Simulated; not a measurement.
```
Zn Se
1.0
     2.83825    2.83825    0.00000
    -2.83825    2.83825    0.00000
     0.00000    0.00000    5.52058
Zn Se
2 2
Direct
  0.00000 0.00000 0.00000
  0.50000 0.50000 0.50000
  0.50000 0.00000 0.25000
  0.00000 0.50000 0.75000
```

Space group I-4m2; a structure from a database of computed crystals, not necessarily the ambient phase; changed on purpose from its base cell (uniaxial strain along c, a, b and atoms relaxed: -2.0 %).

Method: DFT PBEsol, scalar-relativistic, plane waves, PAW.

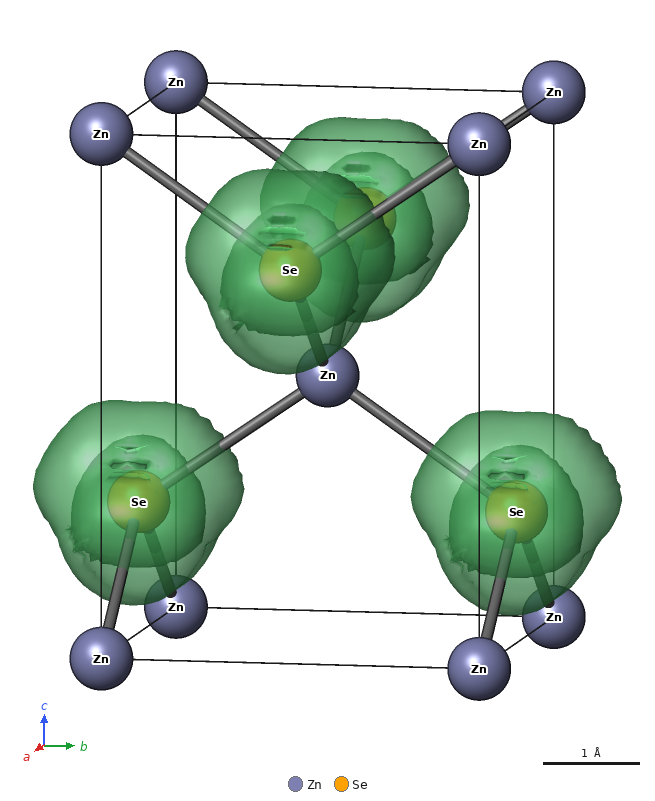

ZnSe. Isosurface of the electron localisation function at 0.75 (green), seen slightly off an axis. Only the valence region is drawn (cores and ρ < 0.01 e/Å³ removed). Sticks mark near contacts.

In a PAW calculation such maps are meaningful between the atoms, not at the nuclei.

**Identify the bonds, lone pairs and shells in this picture.**

At this value the surface marks out two regions wrapped around Se (the valence shell of each), counted in one cell of 4 atoms. Regions shared between cells count once.

Values along some short contacts:
Zn–Se (2.44 Å): the ELF is about 0.60 at the midpoint.

The PBEsol cell relaxation behind this (4 atoms in its input) took 39 s (wall time) on one thread of AMD EPYC 9R14 (Zen 4), with a peak memory of 0.49 GiB. Launch command: `dft run input.yaml --threads 1 --pin off --max-ram 2560MiB --backend cpu --events-out ev --progress --plain --runs-dir out`. The host was shared, so the time is rough. The program was a development build.
